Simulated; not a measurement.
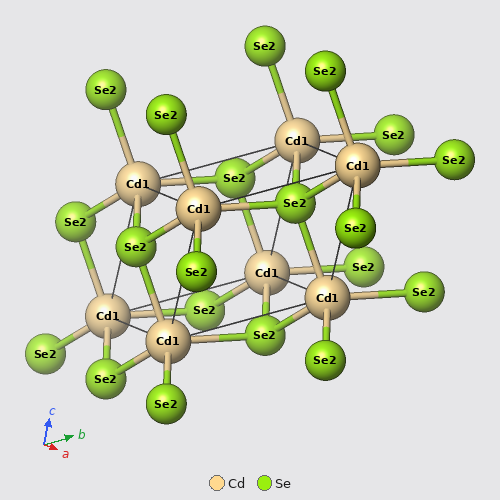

The system is CdSe (F-43m, No. 216; 2 atoms in the cell); the picture shows the reference structure. The energy is mapped over volume and the cell's shape. The first coordinate is: volume per atom; the second: length along [111] over the lengths across it, relative to the cubic cell. Nothing is relaxed (fractional coordinates fixed). The grid has 7 × 7 points. Points are written as (first, second). Energies are in meV/atom, from the lowest grid point. All numbers below come from DFT PBE, scalar-relativistic, plane waves, PAW. Settings: cutoff 420 eV, k-mesh 10×10×10, gaussian smearing 0.05 eV, no spin polarisation.

Its coordinates:

```
CELL_PARAMETERS angstrom
0.00000 3.09841 3.09841
3.09841 0.00000 3.09841
3.09841 3.09841 0.00000
ATOMIC_POSITIONS crystal
Cd 0.00000 0.00000 0.00000
Se 0.75000 0.75000 0.75000
```

Range: volume per atom from 24.99 to 34.51 Å³; length along [111] over the lengths across it, relative to the cubic cell from 0.886 to 1.128.

### Predict the map.

The lowest grid point is at (29.75 Å³, 1.000). No other kind of well shows on this grid. The highest grid point, (24.99 Å³, 0.886), lies 273 meV/atom above the lowest. Round the minimum the two coordinates are nearly uncoupled.

```csv
"second ↓, first →",24.99,26.57,28.16,29.75,31.33,32.92,34.51
1.128,245,141,83,60,61,81,115
1.084,192,97,46,28,34,59,97
1.041,159,68,21,7,17,44,85
1.000,147,58,13,0,11,39,81
0.961,160,69,22,8,18,45,85
0.923,201,104,52,33,39,63,101
0.886,273,166,105,79,78,96,128
```

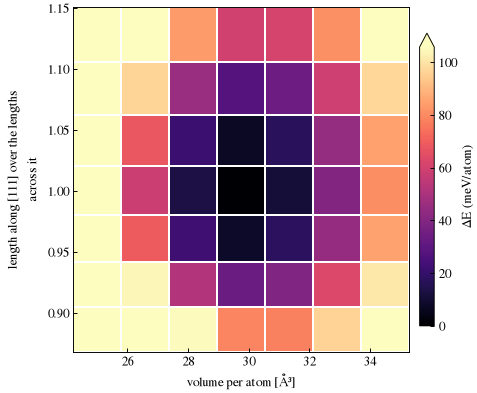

Drawn: one coloured cell a grid point, one colour for all values above the top of the scale.

Each point was launched as `dft run input.yaml --threads 1 --pin off --max-ram 2048MiB --backend cpu --events-out ev --progress --plain --runs-dir out`. The whole map (49 points run) took 4.3 min on 1 thread of Intel(R) Xeon(R) 6975P-C (Granite Rapids) (shared host).
